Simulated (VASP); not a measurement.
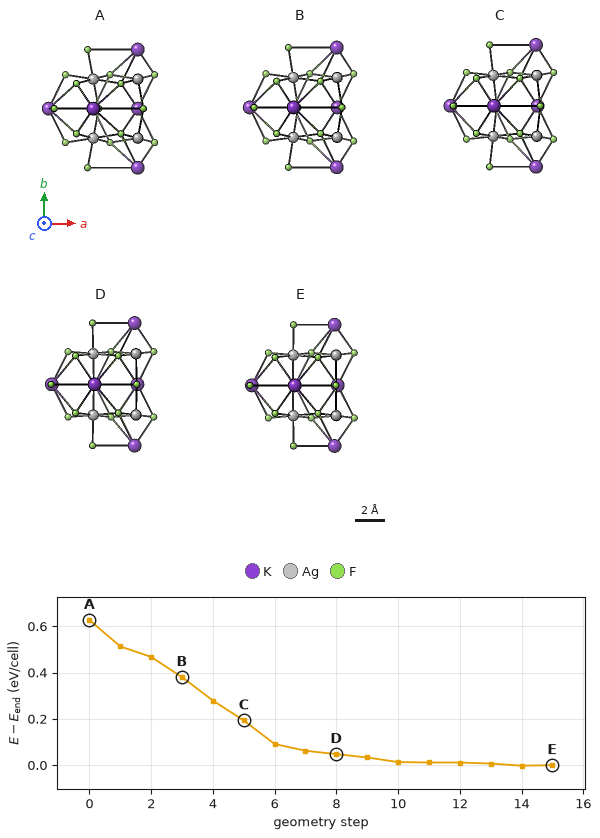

Frames of a relaxation of crystalline KAgF3 (set up in Pnma), marked on the history of the run. The picture is a ball-and-stick view of the atoms within 5.0 Å of the atom that moves most (axes of the cell of the calculation), seen along the c axis.

The run lets cell and atoms move.

The calculation used Kohn-Sham DFT of a periodic cell, PBEsol, VASP PAW PBE potentials, recommended (VASP).

The input:
```
SYSTEM = KAgF3
PREC = Accurate
ENCUT = 600
EDIFF = 1E-6
ISMEAR = 1
SIGMA = 0.1
LREAL = .False.
LASPH = .True.
NELM = 80
ALGO = Normal
ISIF = 3
LWAVE = .False.
LCHARG = .False.
GGA = PS
IBRION = 2
NSW = 90
EDIFFG = -0.01
KPAR = 8
```

Run as
```bash
cat potpaw_PBE.64/K_sv/POTCAR potpaw_PBE.64/Ag/POTCAR potpaw_PBE.64/F/POTCAR > POTCAR
mpirun -np 8 vasp_std > vasp.out
```

**Describe the path.**

The run was cut off at its time limit before the relaxation converged, so the last structure is only a point on the way. The largest moves relative to the cell, 0.41 Å, are those of F atoms. Largest moves by element: F 0.41 Å, K 0.18 Å. Ag stays in place. The drawn cell changes as follows: a 6.269 → 6.033 Å (−3.8 %), b 8.302 → 8.513 Å (+2.6 %), c 6.184 → 6.047 Å (−2.2 %); the volume changes by −3.5 %. Among the contacts that change: F–K 3.519 → 2.897 Å, F–K 2.750 → 3.155 Å, Ag–F 2.415 → 2.175 Å, F–K 3.415 → 3.266 Å. Among the angles between lasting bonds that change: F–Ag–F 103.6° → 89.9°, F–Ag–F 76.4° → 90.1°, K–F–Ag 100.7° → 89.0°. The space group stays Pnma (No. 62). Over 15 geometry steps the energy falls by 0.627 eV per cell of the calculation. The largest force component goes from 0.31 to 0.03 eV/Å. Pressure: −0.95 GPa at the start and 0.62 GPa at the end. From step 0 to 3: F atoms move most (0.06 Å), volume −2.1 %, energy −0.247 eV per cell of the calculation. From step 3 to 5: F atoms move most (0.10 Å), volume +1.5 %, energy −0.187 eV per cell of the calculation. From step 5 to 8: F atoms move most (0.20 Å), volume −0.4 %, energy −0.145 eV per cell of the calculation. From step 8 to 15: F atoms move most (0.08 Å), volume −2.5 %, energy −47.8 meV per cell of the calculation.

Time and hardware: the PBEsol cell relaxation behind this (20 atoms in its input) was stopped at its time limit after 51 min of wall time on 8 MPI ranks of AMD EPYC 9R45 (Zen 5). The host was shared, so the time is rough.
